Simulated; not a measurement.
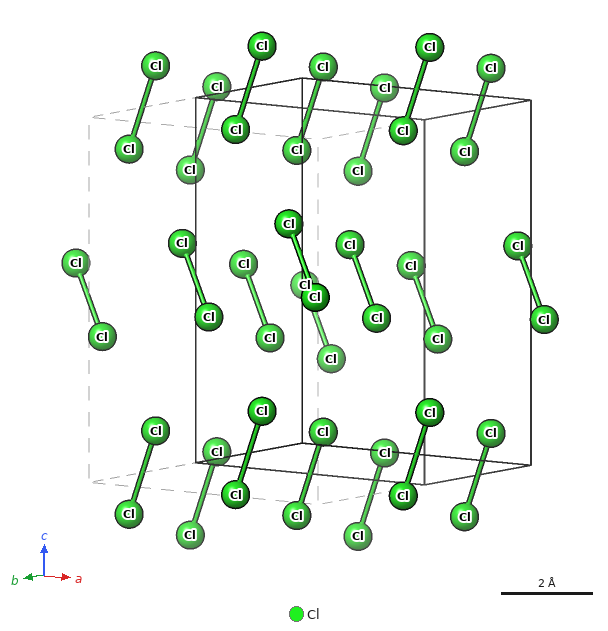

Crystal structure, ball-and-stick style, seen from a general direction. A block of 1×2×1 cells is shown, with one conventional unit cell in solid outline. Finite groups of bonded atoms are drawn whole.

Cl, space group Cmce (No. 64), a = 6.25 Å, b = 4.01 Å, c = 8.15 Å, α = 90.00°, β = 90.00°, γ = 90.00°.

Computed with G0W0 on PBE, plane waves, PAW. Settings: an energy cutoff of 420 eV, k-points about 0.47 Å⁻¹ apart, no spin polarisation.

What is the electronic character?

Answer. A semiconductor with a GW gap of 4.74 eV on the k-mesh; by the Kohn–Sham levels that the GW step starts from, with a gap of 2.20 eV, direct.

The starting point was a structure listed in the Materials Project. Earlier steps of the study may have refined or changed the cell and positions. An electronic-structure calculation with the program was run on it.

Run time: the run behind this (4 atoms in its input) took 2.2 min of wall time on 4 threads of Arm Neoverse V2, with a peak memory of 1.3 GiB. The host was shared, so the time is rough. The program was a development build.
